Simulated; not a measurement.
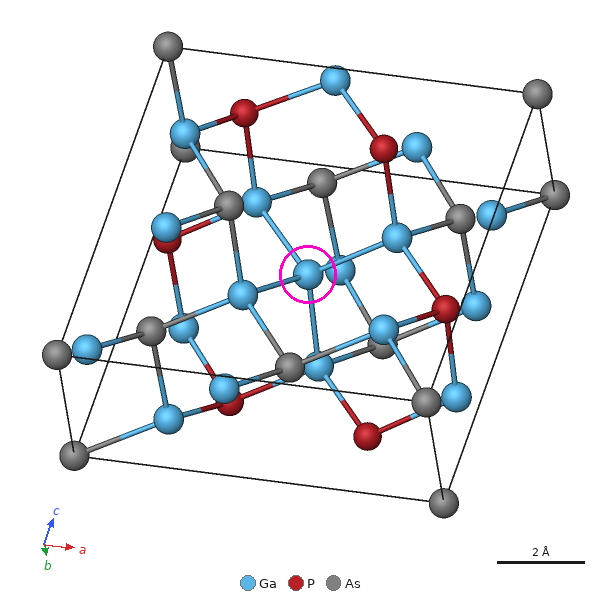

A ball-and-stick rendering, viewed from a general direction. The edges of the supercell are marked. The host is Ga₂AsP, in a cell of 28 sites, and the cell is neutral. A ring marks the defect's site.

Question: Which defect is modelled here, and what are its neighbours?

Answer: Gallium on a phosphorus site (an antisite). It is bonded to four Ga in a distorted tetrahedral arrangement at about 2.4 to 2.6 Å.

The atoms were relaxed in the host's cell with DFT PBE, scalar-relativistic, plane waves, PAW.

Time and hardware: the PBE relaxation behind this (28 atoms in its input) took 2.9 min of wall time on 4 threads of Arm Neoverse V2, with a peak memory of 2.1 GiB. The machine was shared, and the program was a development build.
